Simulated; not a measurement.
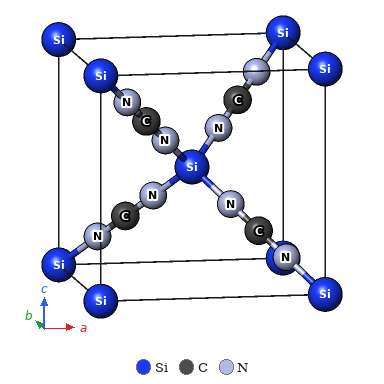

System: SiC₂N₄, space group Pn-3m (No. 224). The picture shows the conventional cell.

Structure:
```cif
data_structure
_symmetry_space_group_name_H-M 'P 1'
_symmetry_Int_Tables_number 1
_cell_length_a 6.6683
_cell_length_b 6.6683
_cell_length_c 6.6683
_cell_angle_alpha 90.000
_cell_angle_beta 90.000
_cell_angle_gamma 90.000
_cell_volume 296.52
loop_
_atom_site_label
_atom_site_type_symbol
_atom_site_fract_x
_atom_site_fract_y
_atom_site_fract_z
_atom_site_occupancy
Si1 Si 0.00000 0.00000 0.00000 1
Si2 Si 0.50000 0.50000 0.50000 1
C1 C 0.75000 0.75000 0.75000 1
C2 C 0.75000 0.25000 0.25000 1
C3 C 0.25000 0.25000 0.75000 1
C4 C 0.25000 0.75000 0.25000 1
N1 N 0.85448 0.85448 0.85448 1
N2 N 0.64552 0.35448 0.35448 1
N3 N 0.14552 0.14552 0.85448 1
N4 N 0.35448 0.64552 0.35448 1
N5 N 0.85448 0.14552 0.14552 1
N6 N 0.64552 0.64552 0.64552 1
N7 N 0.14552 0.85448 0.14552 1
N8 N 0.35448 0.35448 0.64552 1
```

How it was computed, with an electronic-structure code: infrared-active and silent optical phonons at the zone centre of an insulator with atoms at rest in the given cell, intensity summed over the level, zero macroscopic field, imaginary frequencies are negative; PAW. Level: PBEsol, no spin polarisation.

| setting | value |
| --- | --- |
| wave cutoff | 420 eV |
| k mesh | 4×4×4 |
| occupations | fixed |
| pressure | 0 GPa |

Predict the infrared spectrum of the zone-centre phonons.

Six modes are imaginary, the softest at 27.4i cm⁻¹, so the structure is dynamically unstable. The strongest infrared line is at 2248.1 cm⁻¹, followed by 771.6 (32 % of it).

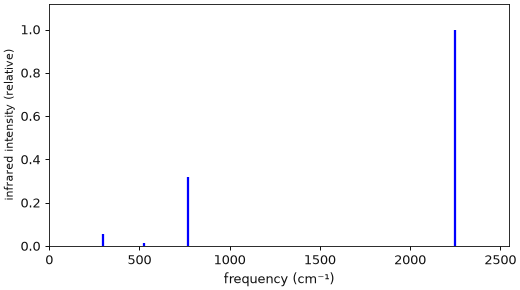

The spectrum is scaled to its strongest line. These are zero-field (TO) frequencies; inactive modes don't show. Modes with imaginary frequency are left out of the spectrum.

The PBEsol phonon run behind this took 18 s (wall time) on 4 threads of AMD EPYC 9R45 (Zen 5), with a peak memory of 1.8 GiB. Launch command: `dft run input.yaml --threads 4 --pin off --max-ram 12288MiB --backend cpu --events-out ev --progress --plain --runs-dir out`. The host was shared, so the time is rough. The program was a development build.
